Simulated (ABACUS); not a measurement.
## Geometry relaxation of InAs (part 2 of 3)

The same run, continued: InAs (P6₃mc, 4 atoms in the cell); Kohn-Sham DFT of a periodic cell, PBE, PseudoDojo NC SR 0.5 PBE standard, no spin polarisation (ABACUS 3.10.1); cutoff 1142.88 eV, 6×6×3 k-mesh, fermi-dirac of 0.05 eV. The structure derives from a Materials Project entry.

Geometry of the input (Å; fractional positions):
```
4.3114  0.0000  0.0000
-2.1557  3.7338  0.0000
0.0000  0.0000  7.0888
In 0.3333  0.6667  0.0006
In 0.6667  0.3333  0.5006
As 0.3333  0.6667  0.3749
As 0.6667  0.3333  0.8749
```

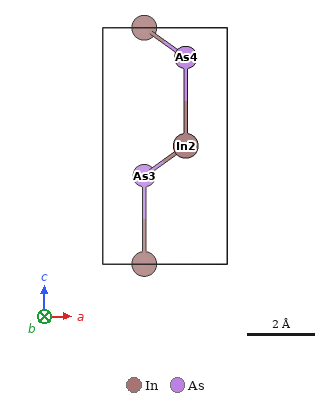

Figure 1. The geometry at step 2 of the log (ball-and-stick view of the cell of the calculation, along the b axis; atoms are numbered from 1 in the order of the input).

## Output, continued
```
 PW ALGORITHM --------------- ION=   1  ELEC=   4--------------------------------

 Density error is 2.81842683685e-05
                          Error Threshold = 1.98205618352e-06
----------------------------------------------------------
     Energy           Rydberg                 eV
----------------------------------------------------------
 E_KohnSham     -690.1442784554      -9389.8946290915
 E_Harris       -690.1133398575      -9389.4736878729
 E_Fermi        0.5310838510         7.2257664891
----------------------------------------------------------

 PW ALGORITHM --------------- ION=   1  ELEC=   5--------------------------------

 Density error is 4.25105533628e-06
                          Error Threshold = 5.03290506581e-08
----------------------------------------------------------
     Energy           Rydberg                 eV
----------------------------------------------------------
 E_KohnSham     -690.1442939088      -9389.8948393463
 E_Harris       -690.1191571112      -9389.5528356690
 E_Fermi        0.5312493781         7.2280186011
----------------------------------------------------------

 PW ALGORITHM --------------- ION=   1  ELEC=   6--------------------------------

 Density error is 5.11560205295e-07
                          Error Threshold = 7.59117024335e-09
----------------------------------------------------------
     Energy           Rydberg                 eV
----------------------------------------------------------
 E_KohnSham     -690.1442952125      -9389.8948570835
 E_Harris       -690.1472200996      -9389.9346522147
 E_Fermi        0.5314062344         7.2301527409
----------------------------------------------------------

 PW ALGORITHM --------------- ION=   1  ELEC=   7--------------------------------

 Density error is 5.3867035068e-08
                          Error Threshold = 9.13500366597e-10
----------------------------------------------------------
     Energy           Rydberg                 eV
----------------------------------------------------------
 E_KohnSham     -690.1442954009      -9389.8948596474
 E_Harris       -690.1433136041      -9389.8815016165
 E_Fermi        0.5314076719         7.2301722984
----------------------------------------------------------

 PW ALGORITHM --------------- ION=   1  ELEC=   8--------------------------------

 Density error is 2.07607363118e-09
                          Error Threshold = 9.619113405e-11
----------------------------------------------------------
     Energy           Rydberg                 eV
----------------------------------------------------------
 E_KohnSham     -690.1442954357      -9389.8948601215
 E_KS(sigma->0) -690.1442292982      -9389.8939602737
 E_Harris       -690.1442962485      -9389.8948711790
 E_band         -48.2392502075       -656.3286700696
 E_one_elec     -368.7223261509      -5016.7246154663
 E_Hartree      215.4595783470       2931.4779541961
 E_xc           -175.1806405314      -2383.4548905168
 E_Ewald        -361.7007748253      -4921.1915086390
 E_entropy(-TS) -0.0001322751        -0.0017996956
 E_descf        0.0000000000         0.0000000000
 E_exx          0.0000000000         0.0000000000
 E_Fermi        0.5314284179         7.2304545623
----------------------------------------------------------

 charge density convergence is achieved
 final etot is -9389.8948601 eV
 EFERMI = 7.2304545623 eV

 STATE ENERGY(eV) AND OCCUPATIONS    NSPIN == 1
 1/4 kpoint (Cartesian) = 0.0000 0.0000 0.0000 (10383 pws)
       1       -27.7827      0.0185185
       2       -27.7827      0.0185185
       3       -27.7806      0.0185185
       4       -27.7806      0.0185185
       5       -27.7805      0.0185185
       6       -27.7805      0.0185185
       7       -27.7750      0.0185185
       8       -27.7750      0.0185185
       9       -27.7748      0.0185185
      10       -27.7748      0.0185185
      11       -7.22720      0.0185185
      12       -7.13728      0.0185185
      13       -7.13436      0.0185185
      14       -7.13436      0.0185185
      15       -7.11907      0.0185185
      16       -7.11907      0.0185185
      17       -7.05042      0.0185185
      18       -7.05042      0.0185185
      19       -7.03274      0.0185185
      20       -7.03274      0.0185185
      21       -4.26534      0.0185185
      22       -3.01144      0.0185185
      23        1.74007      0.0185185
      24        6.26775      0.0185185
      25        6.26775      0.0185185
      26        6.66551      0.0185183
      27        7.11967      0.0166973
      28        7.21677      0.0105189
      29        7.21677      0.0105189
      30        7.81835    1.44957e-07
      31        10.9446    1.01644e-34
      32        10.9446    1.01644e-34
      33        11.2250    3.72479e-37
      34        12.4233    1.45683e-47

 2/4 kpoint (Cartesian) = -0.038149 0.022026 0.0000 (10391 pws)
       1       -27.7827       0.111111
       2       -27.7827       0.111111
       3       -27.7806       0.111111
       4       -27.7806       0.111111
       5       -27.7805       0.111111
       6       -27.7805       0.111111
       7       -27.7749       0.111111
       8       -27.7749       0.111111
       9       -27.7748       0.111111
      10       -27.7747       0.111111
      11       -7.23976       0.111111
      12       -7.15971       0.111111
      13       -7.12976       0.111111
      14       -7.12677       0.111111
      15       -7.10921       0.111111
      16       -7.10877       0.111111
      17       -7.05351       0.111111
      18       -7.04958       0.111111
      19       -7.03758       0.111111
      20       -7.03098       0.111111
      21       -4.04388       0.111111
      22       -2.86496       0.111111
      23        1.81890       0.111111
      24        4.83438       0.111111
      25        5.02794       0.111111
      26        5.89043       0.111111
      27        6.82370       0.111079
      28        6.95560       0.110658
      29        8.47284    1.79692e-12
      30        9.00807    4.03296e-17
      31        10.7306    4.40514e-32
      32        11.3752    1.10949e-37
      33        11.4842    1.25467e-38
      34        12.4243    8.56270e-47

 3/4 kpoint (Cartesian) = -0.076299 0.044051 0.0000 (10441 pws)
       1       -27.7826       0.111111
       2       -27.7826       0.111111
       3       -27.7807       0.111111
       4       -27.7806       0.111111
       5       -27.7805       0.111111
       6       -27.7804       0.111111
       7       -27.7749       0.111111
       8       -27.7748       0.111111
       9       -27.7748       0.111111
      10       -27.7746       0.111111
      11       -7.26256       0.111111
      12       -7.20798       0.111111
      13       -7.11742       0.111111
      14       -7.11518       0.111111
      15       -7.09085       0.111111
      16       -7.08863       0.111111
      17       -7.05933       0.111111
      18       -7.04637       0.111111
      19       -7.04315       0.111111
      20       -7.02685       0.111111
      21       -3.47681       0.111111
      22       -2.58049       0.111111
      23        1.75823       0.111111
      24        3.19933       0.111111
      25        3.96479       0.111111
      26        5.32480       0.111111
      27        6.02861       0.111111
      28        6.49028       0.111111
      29        8.96208    1.01178e-16
      30        9.11030    5.21991e-18
      31        11.0157    1.47111e-34
      32        11.6997    1.68294e-40
      33        11.7912    2.70197e-41
      34        13.4654    7.76119e-56

 4/4 kpoint (Cartesian) = 0.11445 0.19823 0.0000 (10420 pws)
       1       -27.7826      0.0555556
       2       -27.7826      0.0555556
       3       -27.7807      0.0555556
       4       -27.7806      0.0555556
       5       -27.7805      0.0555556
       6       -27.7804      0.0555556
       7       -27.7749      0.0555556
       8       -27.7748      0.0555556
       9       -27.7747      0.0555556
      10       -27.7745      0.0555556
      11       -7.27231      0.0555556
      12       -7.23217      0.0555556
      13       -7.11220      0.0555556
      14       -7.11151      0.0555556
      15       -7.08265      0.0555556
      16       -7.07847      0.0555556
      17       -7.06266      0.0555556
      18       -7.04988      0.0555556
      19       -7.03733      0.0555556
      20       -7.02407      0.0555556
      21       -3.02865      0.0555556
      22       -2.52842      0.0555556
      23        1.61818      0.0555556
      24        2.34624      0.0555556
      25        4.03121      0.0555556
      26        5.09395      0.0555556
      27        5.44239      0.0555556
      28        6.28635      0.0555556
      29        8.85240    4.53642e-16
      30        9.14259    1.36803e-18
      31        10.8182    3.81917e-33
      32        11.8084    9.57297e-42
      33        12.3409    2.26745e-46
      34        12.7714    4.13486e-50

------------------------------------------------------------------------------------------
 TOTAL-FORCE (eV/Angstrom)
------------------------------------------------------------------------------------------
                       In1         0.0000000000         0.0000000000         0.0026112044
                       In2         0.0000000000         0.0000000000         0.0026112044
                       As1         0.0000000000         0.0000000000        -0.0026112044
                       As2         0.0000000000         0.0000000000        -0.0026112044
------------------------------------------------------------------------------------------

----------------------------------------------------------------
 TOTAL-STRESS (KBAR)
----------------------------------------------------------------
        -0.2530752326        -0.0000000000         0.0000000000
         0.0000000000        -0.2530752326         0.0000000000
         0.0000000000        -0.0000000000        -0.5894822954
----------------------------------------------------------------
 TOTAL-PRESSURE: -0.365211 KBAR

 --------------------------------------------
 !FINAL_ETOT_IS -9389.8948601215106464 eV
 --------------------------------------------
```

## File opt.log
```
      Step          Energy          fmax
FIRE:    0    -9389.866563        0.370701
FIRE:    1    -9389.870493        0.342256
FIRE:    2    -9389.877200        0.288164
FIRE:    3    -9389.884762        0.218088
FIRE:    4    -9389.891076        0.135683
FIRE:    5    -9389.894494        0.043555
FIRE:    6    -9389.894232        0.054401
FIRE:    7    -9389.894254        0.053418
FIRE:    8    -9389.894296        0.051478
FIRE:    9    -9389.894356        0.048932
FIRE:   10    -9389.894429        0.046068
FIRE:   11    -9389.894511        0.042505
FIRE:   12    -9389.894594        0.038316
FIRE:   13    -9389.894675        0.033477
FIRE:   14    -9389.894753        0.027455
FIRE:   15    -9389.894820        0.020013
FIRE:   16    -9389.894860        0.010920
```

## Standard output
```
ABACUS v3.10.1

               Atomic-orbital Based Ab-initio Computation at UStc

%%%%%%%%%%%%%%%%%%%%%%%%%%%%%%%%%%%%%%%%%%%%%%%%%%%%%%%%%%%%%%%%%%%%%%%%%%%%%%%%%%%%%%%%%%%%%%%%%%%%%%%%%
 Warning: the number of valence electrons in pseudopotential > 3 for In: [Kr] 4d10 5s2 5p1
 Warning: the number of valence electrons in pseudopotential > 5 for As: [Ar] 3d10 4s2 4p3
 Pseudopotentials with additional electrons can yield (more) accurate outcomes, but may be less efficient.
 If you're confident that your chosen pseudopotential is appropriate, you can safely ignore this warning.
%%%%%%%%%%%%%%%%%%%%%%%%%%%%%%%%%%%%%%%%%%%%%%%%%%%%%%%%%%%%%%%%%%%%%%%%%%%%%%%%%%%%%%%%%%%%%%%%%%%%%%%%%

 UNIFORM GRID DIM        : 50 * 50 * 80
 UNIFORM GRID DIM(BIG)   : 50 * 50 * 80
 ---------------------------------------------------------
 Self-consistent calculations for electrons
 ---------------------------------------------------------
 SPIN    KPOINTS         PROCESSORS  THREADS
 1       14              4           4
 ---------------------------------------------------------
 Use plane wave basis
 ---------------------------------------------------------
 ELEMENT NATOM       XC
 In      2
 As      2
 ---------------------------------------------------------
 Initial plane wave basis and FFT box
 ---------------------------------------------------------
 -------------------------------------------
 SELF-CONSISTENT :
 -------------------------------------------
 START CHARGE      : atomic
 ITER       ETOT/eV          EDIFF/eV         DRHO
 DA1     -9.38945692e+03   0.00000000e+00   1.3947e-01
 DA2     -9.38986053e+03  -4.03607035e-01   1.1594e-02
 DA3     -9.38989276e+03  -3.22366286e-02   1.1100e-03
 DA4     -9.38989463e+03  -1.86473452e-03   2.8184e-05
 DA5     -9.38989484e+03  -2.10254789e-04   4.2511e-06
 DA6     -9.38989486e+03  -1.77372760e-05   5.1156e-07
 DA7     -9.38989486e+03  -2.56386273e-06   5.3867e-08
 DA8     -9.38989486e+03  -4.74121697e-07   2.0761e-09
----------------------------------------------------------------
 TOTAL-STRESS (KBAR)
----------------------------------------------------------------
        -0.2530752326        -0.0000000000         0.0000000000
         0.0000000000        -0.2530752326         0.0000000000
         0.0000000000        -0.0000000000        -0.5894822954
----------------------------------------------------------------
 TOTAL-PRESSURE: -0.365211 KBAR
```

## Trajectory as extended XYZ (Å, eV, eV/Å), 17 frames, from step=0 to step=16
```
4
Lattice="4.3114 0.0000 0.0000 -2.1557 3.7338 0.0000 0.0000 0.0000 7.0888" Properties=species:S:1:pos:R:3:forces:R:3 step=0 energy=-9389.86656 pressure_GPa=2.06
In    0.0000    2.4892    0.0042    0.0000   0.0000   0.0204
In    2.1557    1.2446    3.5486    0.0000   0.0000   0.0204
As    0.0000    2.4892    2.6577    0.0000   0.0000  -0.0204
As    2.1557    1.2446    6.2021    0.0000   0.0000  -0.0204
4
Lattice="4.3154 0.0000 0.0000 -2.1577 3.7372 0.0000 0.0000 0.0000 7.0952" Properties=species:S:1:pos:R:3:forces:R:3 step=1 energy=-9389.87049 pressure_GPa=1.90
In    0.0000    2.4915    0.0044    0.0000   0.0000   0.0166
In    2.1577    1.2457    3.5520    0.0000   0.0000   0.0166
As    0.0000    2.4915    2.6599    0.0000   0.0000  -0.0166
As    2.1577    1.2457    6.2075    0.0000   0.0000  -0.0166
4
Lattice="4.3231 0.0000 0.0000 -2.1615 3.7439 0.0000 0.0000 0.0000 7.1075" Properties=species:S:1:pos:R:3:forces:R:3 step=2 energy=-9389.87720 pressure_GPa=1.60
In    0.0000    2.4959    0.0048    0.0000   0.0000   0.0094
In    2.1615    1.2480    3.5585    0.0000   0.0000   0.0094
As    0.0000    2.4959    2.6641    0.0000   0.0000  -0.0094
As    2.1615    1.2480    6.2179    0.0000   0.0000  -0.0094
4
Lattice="4.3339 0.0000 0.0000 -2.1670 3.7533 0.0000 0.0000 0.0000 7.1250" Properties=species:S:1:pos:R:3:forces:R:3 step=3 energy=-9389.88476 pressure_GPa=1.19
In    0.0000    2.5022    0.0052    0.0000   0.0000   0.0004
In    2.1670    1.2511    3.5677    0.0000   0.0000   0.0004
As    0.0000    2.5022    2.6702    0.0000   0.0000  -0.0004
As    2.1670    1.2511    6.2328    0.0000   0.0000  -0.0004
4
Lattice="4.3471 0.0000 0.0000 -2.1735 3.7647 0.0000 0.0000 0.0000 7.1465" Properties=species:S:1:pos:R:3:forces:R:3 step=4 energy=-9389.89108 pressure_GPa=0.71
In    0.0000    2.5098    0.0056    0.0000   0.0000  -0.0091
In    2.1735    1.2549    3.5789    0.0000   0.0000  -0.0091
As    0.0000    2.5098    2.6779    0.0000   0.0000   0.0091
As    2.1735    1.2549    6.2511    0.0000   0.0000   0.0091
```
